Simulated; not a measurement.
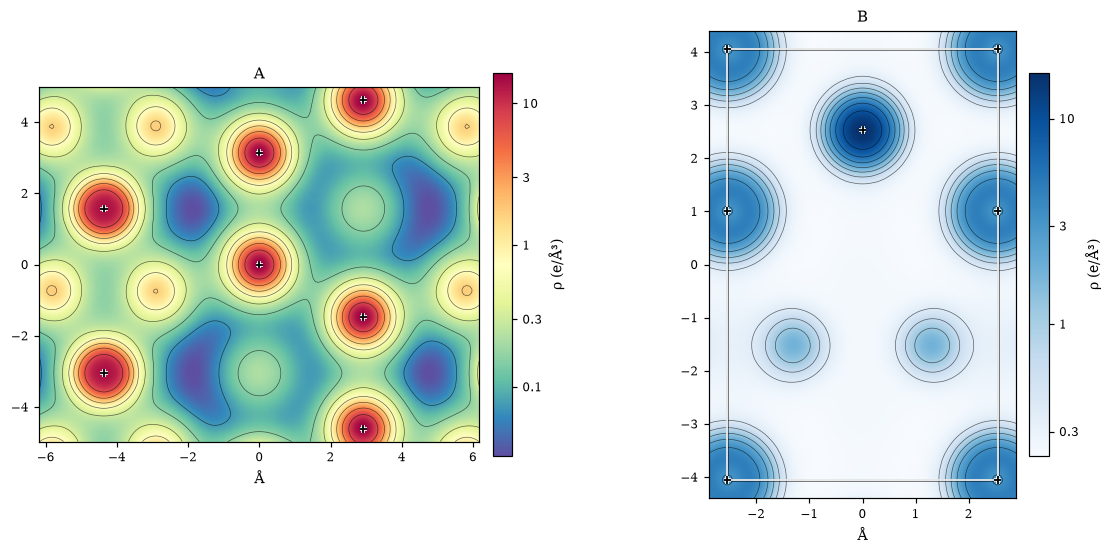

The valence pseudo-density of 2 systems, each on a plane through atoms (crosses mark nuclei in the plane).

All numbers below come from DFT PBE, scalar-relativistic, plane waves, PAW.

System 1: Sn₄Pd, the (101̄) plane of the conventional cell. Space group Ccce.

```
Sn Pd
1.0
     6.55580    0.00000    0.00000
     0.00000   11.65966    0.00000
     0.00000    0.00000    6.52036
Sn Pd
16 4
Direct
  0.33067 0.37475 0.82949
  0.83067 0.87475 0.82949
  0.16933 0.12525 0.82949
  0.66933 0.62525 0.82949
  0.33067 0.62525 0.17051
  0.83067 0.12525 0.17051
  0.16933 0.87475 0.17051
  0.66933 0.37475 0.17051
  0.16933 0.62525 0.67051
  0.66933 0.12525 0.67051
  0.33067 0.87475 0.67051
  0.83067 0.37475 0.67051
  0.16933 0.37475 0.32949
  0.66933 0.87475 0.32949
  0.33067 0.12525 0.32949
  0.83067 0.62525 0.32949
  0.00000 0.50000 0.00000
  0.50000 0.00000 0.00000
  0.00000 0.00000 0.50000
  0.50000 0.50000 0.50000
```

System 2: TaV₂, the (100) plane of the conventional cell. Space group P6₃/mmc; a generated structure, not necessarily the stable one; computed without spin polarisation.

Question: Which map belongs to which system?

Answer: Panel A is system 1, Sn₄Pd: the plane holds Sn and Pd. Sn–Sn (3.14 Å): ρ at the midpoint is about 0.22 e/Å³. Panel B is system 2, TaV₂: the plane holds Ta and V. Ta–Ta (3.05 Å): the density is about 0.24 e/Å³ at the midpoint.

Wall-clock times: PBE single point (10 atoms), 46 s on 8 threads; PBE cell relaxation (12 atoms), 57 s on 4 threads. They ran on Arm Neoverse V2. Launch command of the longer: `dft run input.yaml --threads 4 --pin off --max-ram 10240MiB --backend cpu --events-out ev --progress --plain --runs-dir out`. This isn't a like-for-like benchmark. The hosts were shared with other jobs. The program was a development build.
